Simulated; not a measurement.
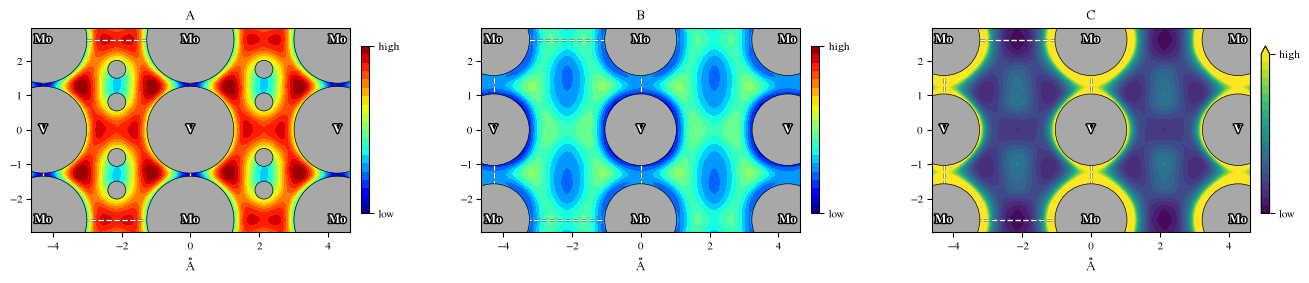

V5Mo: 3 fields on the (010) plane of the conventional cell, with unlabelled colour scales. Grey discs cover the atomic cores.

Space group P-3m1; computed without spin polarisation.

The calculation used an electronic-structure code, DFT PBE, scalar-relativistic, plane waves, PAW.

Which field does each panel show? The fields are: electron localisation function, electrostatic potential energy of an electron and valence pseudo-density.

Answer. Panel A: electrostatic potential energy of an electron (low next to the atoms, rising into the space between them). Panel B: electron localisation function. Panel C: valence pseudo-density.

Run time: a run of the PBE cell relaxation behind this took 2.3 min of wall time on 2 threads of Intel Xeon at 2.7 GHz. Shared host; development build.
